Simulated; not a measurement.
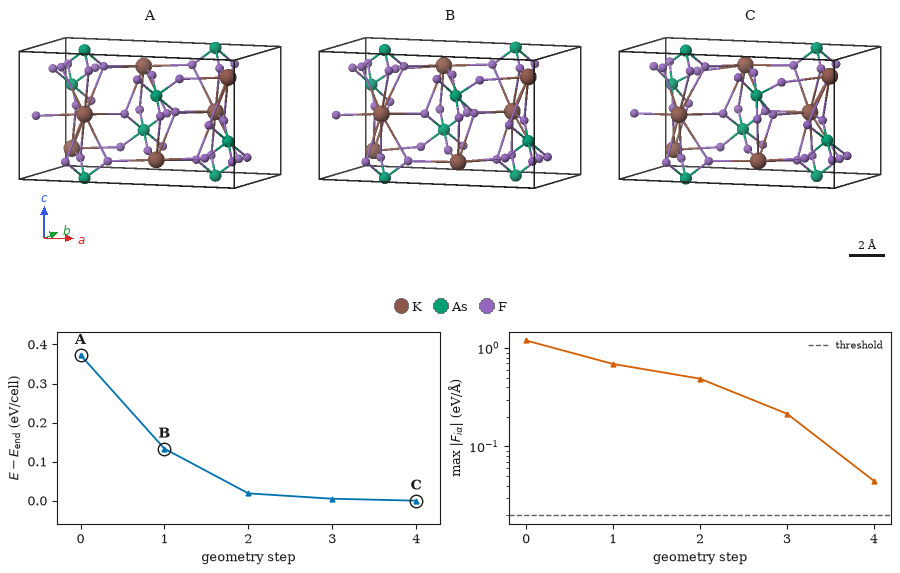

Frames of a relaxation of a defect cell of composition K₃As₃F₁₇, marked on the history of the run. Style: ball-and-stick. Shown: the conventional cell (2 times the calculation's cell) (origin shifted), slightly off an axis. Lengths and directions refer to the drawn axes.

Case: F vacancy, atoms relaxed.

Level of theory: DFT PBE, scalar-relativistic, plane waves, PAW.

Input file:
```yaml
crystal:
  lattice:
    - [0.0, 0.0, -7.424640203]
    - [3.8289729705, -6.6319757257, 0.0]
    - [-7.657945941, 0.0, 0.0]
  atoms:
    - { symbol: K, position: [0.1666666667, 0.6666666667, 0.3333333333] }
    - { symbol: K, position: [0.8333333333, 0.3333333333, 0.6666666667] }
    - { symbol: K, position: [0.5, 0.0, 1.0] }
    - { symbol: As, position: [0.3333333333, 0.3333333333, 0.6666666667] }
    - { symbol: As, position: [0.0, 0.0, 0.0] }
    - { symbol: As, position: [0.6666666667, 0.6666666667, 0.3333333333] }
    - { symbol: F, position: [0.8605257417, 0.7839492922, 0.8915927177] }
    - { symbol: F, position: [0.5271924084, 0.4506159588, 0.2249260511] }
    - { symbol: F, position: [0.193859075, 0.4409767589, 0.8827173745] }
    - { symbol: F, position: [0.8605257417, 0.1076434256, 0.2160507078] }
    - { symbol: F, position: [0.5271924084, 0.7743100922, 0.5493840412] }
    - { symbol: F, position: [0.193859075, 0.4417406156, 0.5590232411] }
    - { symbol: F, position: [0.8605257417, 0.1084072823, 0.8923565744] }
    - { symbol: F, position: [0.5271924084, 0.7750739489, 0.2256899078] }
    - { symbol: F, position: [0.1394742583, 0.2160507078, 0.1084072823] }
    - { symbol: F, position: [0.806140925, 0.8827173745, 0.4417406156] }
    - { symbol: F, position: [0.4728075916, 0.5493840412, 0.7750739489] }
    - { symbol: F, position: [0.1394742583, 0.8923565744, 0.7839492922] }
    - { symbol: F, position: [0.806140925, 0.5590232411, 0.1172826255] }
    - { symbol: F, position: [0.4728075916, 0.2256899078, 0.4506159588] }
    - { symbol: F, position: [0.1394742583, 0.8915927177, 0.1076434256] }
    - { symbol: F, position: [0.806140925, 0.5582593844, 0.4409767589] }
    - { symbol: F, position: [0.4728075916, 0.2249260511, 0.7743100922] }
basis:
  ecutwfc: 420
kpoints:
  mp_grid: { grid: [4, 3, 3] }
hamiltonian:
  xc: pbe
scf:
  occupations: { method: gaussian, width: 0.05 }
output:
  forces: true
  stress: true
  eigenvalues: true
  write_density: true
  write_potential: true
  elf: true
  volumetric_format: npy
relax:
  adjacent_minimum: "off"
  f_tol: 0.02
  max_steps: 50
```

Command:
```bash
dft run input.yaml --threads 4 --pin off --max-ram 9216MiB --backend cpu --events-out ev --progress --plain --runs-dir out
```

Question: Describe the path.

Answer: The run was cut off at its time limit before it had confirmed the relaxation, so the last structure need not be the relaxed one. K1 moves most: 0.34 Å along [−3 0 −1]. Largest moves by element: K 0.34 Å, F 0.25 Å, As 0.08 Å. The cell doesn't change. Some distances before and after: K1–F15 2.995 → 2.752 Å, K1–F8 3.036 → 2.867 Å, K1–F11 3.036 → 3.195 Å, K3–F15 3.036 → 2.894 Å. Among the angles between lasting bonds that change: K3–F17–As4 148.0° → 161.0°, K1–F8–As6 97.7° → 106.0°, K1–F12–As4 148.0° → 139.8°. Over 4 geometry steps the energy falls by 0.373 eV per cell of the calculation. Largest force component: 1.2 eV/Å at the start, 0.045 eV/Å at the end. Cost: 5.6 min on 4 threads of Arm Neoverse V2 (shared host), peak memory 1.5 GiB. From step 0 to 1: K1 moves most (0.19 Å), energy −0.240 eV per cell of the calculation. From step 1 to 4: F17 moves most (0.16 Å), energy −0.133 eV per cell of the calculation.

Limits of the set-up: the periodic images lie only 7.4 Å apart, so the values are limited by the cell's size.
